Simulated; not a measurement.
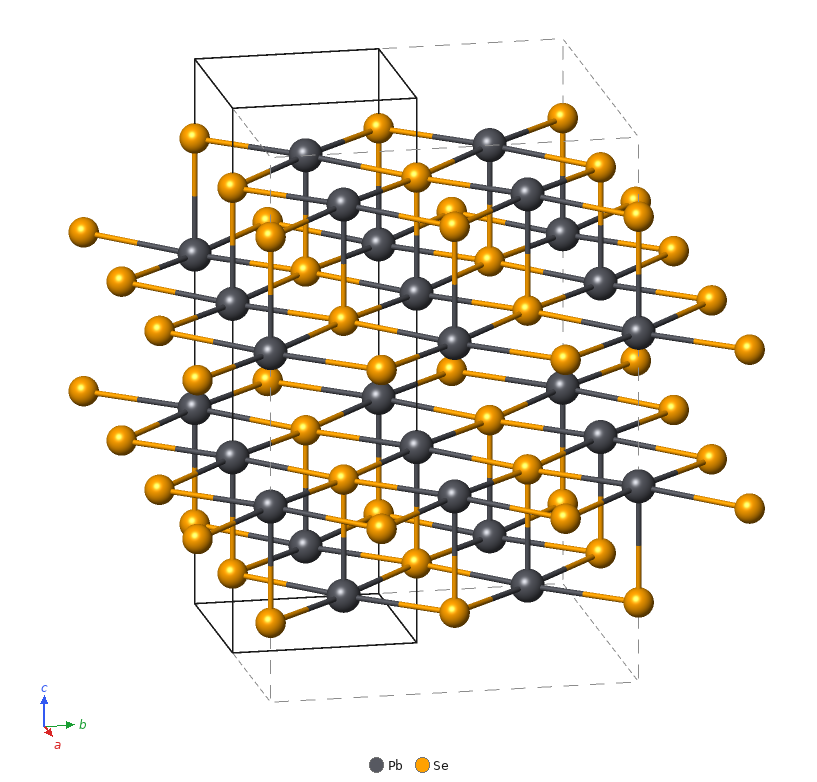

The crystal in a ball-and-stick representation, seen slightly off an axis. 2×2×1 cells are drawn; the solid outline is the conventional unit cell. A few atoms beyond the faces are included.

Explain the picture.

Composition: PbSe. It belongs to space group I4/mmm (No. 139) and has a body-centred tetragonal lattice. Counting shared atoms by their share gives 4 Pb, 4 Se, or 8 atoms. Pb is linked to five Se in a distorted square pyramidal arrangement. The neighbours of Se are five Pb in a distorted square pyramidal arrangement. The contacts within bonding distance build PbSe layers parallel to (001).

The structure comes from a structure listed in the Materials Project. Earlier steps of the study may have refined or changed the cell and positions. It was run through an electronic-structure code as a DFT input.

The PBE0 single point behind this (4 atoms in its input) took 6 min on 2 threads of Arm Neoverse V1, with a peak memory of 1.8 GiB. The host was shared with other jobs. The program was a development build.
